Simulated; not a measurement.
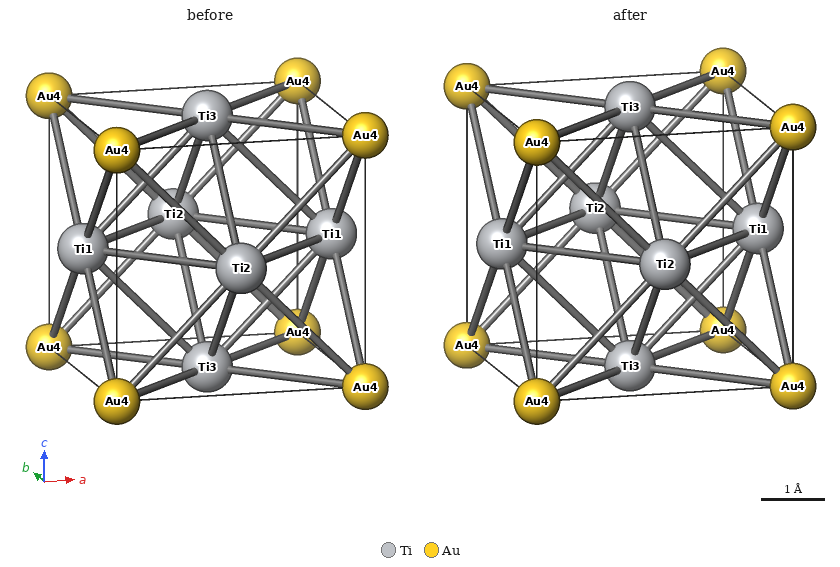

Left: a symmetric starting cell of Ti₃Au. Right: the same structure after one change, at the same scale. A ball-and-stick model of the cell of the calculation, seen slightly off an axis.

These are results of DFT PBE, scalar-relativistic, plane waves, PAW, not measurements. Settings: plane-wave cutoff 420 eV; k-point mesh 10 × 10 × 10; occupations gaussian; smearing width 0.1 eV; no spin polarisation.

Question: Which change leads from the left to the right?

Answer: All lengths are scaled by +3.1 % (volume +9.6 %), the atoms keeping their fractional coordinates. No relaxation follows. The starting cell wasn't computed here and needn't be at equilibrium, so pressure and forces aren't due to the change alone.

Question: What does the change do?

Answer: Some distances before and after: Au–Ti 2.932 → 3.023 Å, Ti–Ti 2.932 → 3.023 Å. The space group stays Pm-3m (No. 221). The pressure is −14.1 GPa (not all of it need come from the change, since the unchanged cell can be under pressure at this level too). All forces vanish by symmetry.

Cost: the PBE single point behind this (4 atoms in its input) took 19 s on one thread (processor not recorded). Command: `dft run input.yaml --threads 1 --pin off --max-ram 1331MiB --backend cpu --events-out ev --progress --plain --runs-dir out`. The program was a development build.
